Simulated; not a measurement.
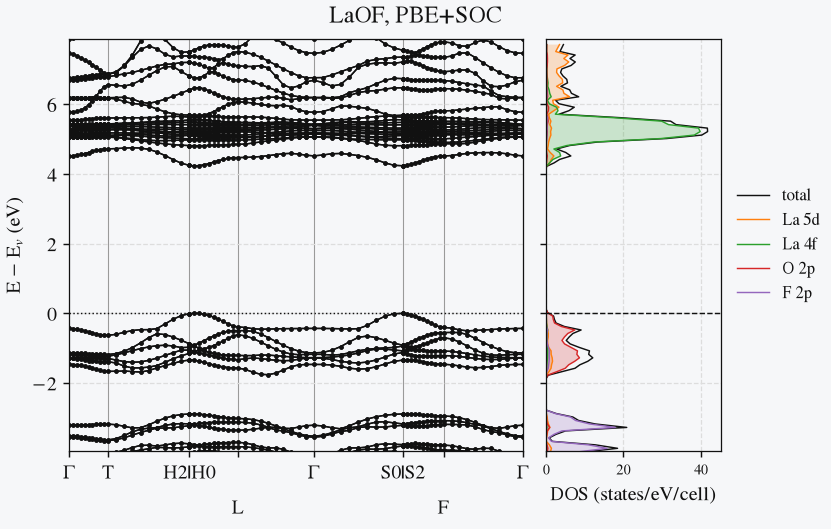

Band structure and density of states. Energies are counted from the top of the valence band. The partial curves are projected on Löwdin-orthogonalised atomic shells.

System: LaOF, space group R-3m (No. 166), 6 atoms in the cell, LaOF type.

```cif
data_structure
_symmetry_space_group_name_H-M 'R-3m:H'
_symmetry_Int_Tables_number 166
_cell_length_a 4.0655
_cell_length_b 4.0655
_cell_length_c 20.3748
_cell_angle_alpha 90.000
_cell_angle_beta 90.000
_cell_angle_gamma 120.000
_cell_volume 291.64
loop_
_atom_site_label
_atom_site_type_symbol
_atom_site_symmetry_multiplicity
_atom_site_Wyckoff_symbol
_atom_site_fract_x
_atom_site_fract_y
_atom_site_fract_z
_atom_site_occupancy
La1 La 6 c 0.33333 0.66667 0.90793 1
O1 O 6 c 0.33333 0.66667 0.78998 1
F1 F 6 c 0.66667 0.33333 0.70456 1
```

Level of theory: DFT PBE, spin-orbit coupling, plane waves, PAW, 8×8×8 k mesh, 420 eV cutoff.

Q: Read off the fundamental gap and say whether it is direct.

A: An insulator. The gap along this path is 4.24 eV and direct: both edges lie between H0 and L.

Q: Where is the tallest peak in the window, and which states make it?

A: The tallest peak in the window is at 5.2 eV; by projected weight it is La 4f almost alone.

Time and hardware: a run of the calculation behind this (6 atoms in its input, 2 SCF iterations) took 2 min (wall time) on 4 threads of Intel Xeon Platinum 8259CL (Skylake/Cascade Lake), with a peak memory of 2.2 GiB. The host was shared, so the time is rough. The program was a development build.
